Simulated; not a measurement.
**LaTi9O20 (cell with a defect): density, localisation and related maps**

Input

```
crystal:
  lattice:
    - [5.6531883446, 1.8843961149, -4.7791527478]
    - [-1.8843961149, 5.6531883446, 4.7791527478]
    - [1.8843961149, -5.6531883446, 4.7791527478]
  atoms:
    - { symbol: La, position: [0.4, 0.8, 0.6], spin: 0.143 }
    - { symbol: Ti, position: [0.6, 0.2, 0.4] }
    - { symbol: Ti, position: [0.0, 1.0, 0.0] }
    - { symbol: Ti, position: [0.8, 0.6, 0.2] }
    - { symbol: Ti, position: [0.2, 0.4, 0.8] }
    - { symbol: Ti, position: [0.1, 0.45, 0.15] }
    - { symbol: Ti, position: [0.3, 0.85, 0.95] }
    - { symbol: Ti, position: [0.7, 0.65, 0.55] }
    - { symbol: Ti, position: [0.5, 0.25, 0.75] }
    - { symbol: Ti, position: [0.9, 0.05, 0.35] }
    - { symbol: O, position: [0.1, 0.657430442, 0.357430442], spin: 0.143 }
    - { symbol: O, position: [0.3, 0.057430442, 0.157430442] }
    - { symbol: O, position: [0.7, 0.857430442, 0.757430442], spin: 0.143 }
    - { symbol: O, position: [0.5, 0.457430442, 0.957430442] }
    - { symbol: O, position: [0.9, 0.257430442, 0.557430442] }
    - { symbol: O, position: [1.0, 0.207430442, 0.207430442] }
    - { symbol: O, position: [0.2, 0.607430442, 0.007430442] }
    - { symbol: O, position: [0.6, 0.407430442, 0.607430442] }
    - { symbol: O, position: [0.4, 0.007430442, 0.807430442], spin: 0.143 }
    - { symbol: O, position: [0.8, 0.807430442, 0.407430442] }
    - { symbol: O, position: [0.1, 0.242569558, 0.942569558] }
    - { symbol: O, position: [0.3, 0.642569558, 0.742569558], spin: 0.143 }
    - { symbol: O, position: [0.7, 0.442569558, 0.342569558] }
    - { symbol: O, position: [0.5, 0.042569558, 0.542569558], spin: 0.143 }
    - { symbol: O, position: [0.9, 0.842569558, 0.142569558] }
    - { symbol: O, position: [0.4, 0.592569558, 0.392569558], spin: 0.143 }
    - { symbol: O, position: [0.6, 0.992569558, 0.192569558] }
    - { symbol: O, position: [0.0, 0.792569558, 0.792569558] }
    - { symbol: O, position: [0.8, 0.392569558, 0.992569558] }
    - { symbol: O, position: [0.2, 0.192569558, 0.592569558] }
  host:
    lattice:
      - [-1.8843961149, 1.8843961149, 4.7791527478]
      - [1.8843961149, -1.8843961149, 4.7791527478]
      - [1.8843961149, 1.8843961149, -4.7791527478]
    atoms:
      - { symbol: Ti, position: [0.0, 0.0, 0.0] }
      - { symbol: Ti, position: [0.75, 0.25, 0.5] }
      - { symbol: O, position: [0.957430442, 0.457430442, 0.5] }
      - { symbol: O, position: [0.207430442, 0.207430442, 0.0] }
      - { symbol: O, position: [0.542569558, 0.042569558, 0.5] }
      - { symbol: O, position: [0.792569558, 0.792569558, 0.0] }
basis:
  ecutwfc: 420
  xc_grid: 2
kpoints:
  mp_grid: { grid: [2, 2, 2], shift: [0.5, 0.5, 0.5] }
hamiltonian:
  xc: pbesol
scf:
  occupations: { method: gaussian, width: 0.02 }
  lower_state_search: "off"
output:
  forces: true
  stress: false
  eigenvalues: true
  populations: true
  charged_corrections:
    defect_position: [0.4, 0.8, 0.6]
    epsilon: [[61.3777, 0.0, 0.0], [0.0, 61.3777, 0.0], [0.0, 0.0, 29.3022]]
  write_density: true
  write_potential: true
  elf: true
  volumetric_format: npy
magnetization:
  spin_polarized: true
relax:
  adjacent_minimum: "off"
  f_tol: 0.03
  max_steps: 40
```

Run with:

```sh
dft run input.yaml --threads 8 --pin off --max-ram 16384MiB --backend cpu --events-out ev --progress --plain --runs-dir out
```

The fields are those of the run's last geometry, not of the input's.

Spin-polarised.

The calculation used an electronic-structure code, DFT PBEsol, scalar-relativistic, plane waves, PAW.

In a PAW calculation such maps are meaningful between the atoms, not at the nuclei.

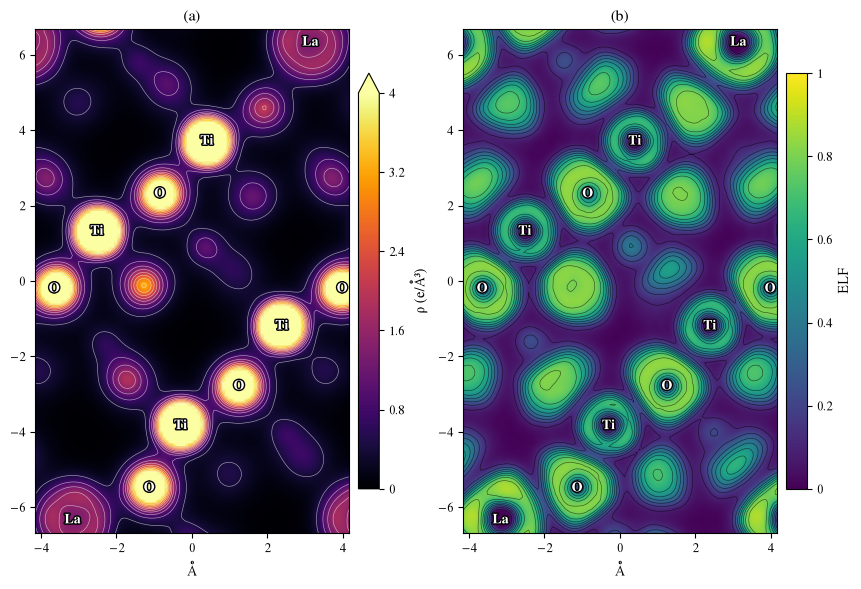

Figure 1. (a) valence pseudo-density; (b) electron localisation function on the (101) plane of the calculation cell.

Interpret the plot.

The section cuts through La, Ti and O sites.
Atoms just off the plane (Ti, 0.8 Å away and O, 0.5 Å away) can leave unmarked features too.
Ti–O (1.85 Å): the density is about 0.93 e/Å³ at the midpoint; the ELF peaks at about 0.80 in the valence shell of O, 0.6 Å from its nucleus, and is about 0.25 at the midpoint: no localised pair shows between them.
La–O (2.21 Å): ρ at the midpoint is about 0.69 e/Å³; the ELF is about 0.35 at the midpoint (no localised pair shows between them).
Ti–O (1.88 Å): the density is about 0.86 e/Å³ at the midpoint; the ELF peaks at about 0.80 in the valence shell of O, 0.6 Å from its nucleus, and is about 0.25 at the midpoint (no localised pair shows between them).
Ti–O (1.96 Å): ρ is about 0.69 e/Å³ halfway; the ELF peaks at about 0.85 in the valence shell of O, 0.6 Å from its nucleus, and is about 0.20 at the midpoint; no shared electron pair shows on this line.
Between the atoms the lowest density in this plane is 0.02 e/Å³.
The features right at La and Ti lie inside the PAW spheres, where the map follows smoothed inner orbitals and isn't to be read closely.

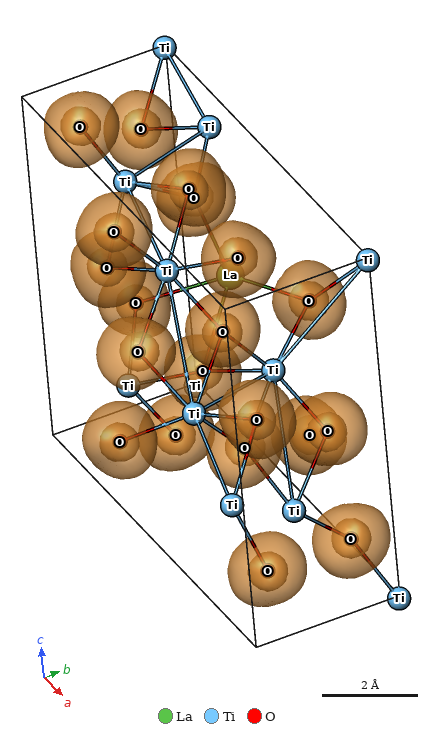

Figure 2. Isosurface of the electron localisation function at 0.75 (orange), seen slightly off an axis. Only the valence region is drawn (cores and ρ < 0.01 e/Å³ removed). Sticks mark near contacts.

Where are the electrons localised?

At this value the surface marks out 20 regions wrapped around O (the valence shell of each), counted in one cell of 30 atoms. Regions shared between cells count once.

Metal or insulator at this level of theory?

It has no gap at the Fermi level in this calculation.

Timing: the PBEsol relaxation behind this (30 atoms in its input) needed 1.9 min of wall time on 8 threads of Arm Neoverse V1, with a peak memory of 1.7 GiB. The machine was shared with other jobs. The program was a development build.
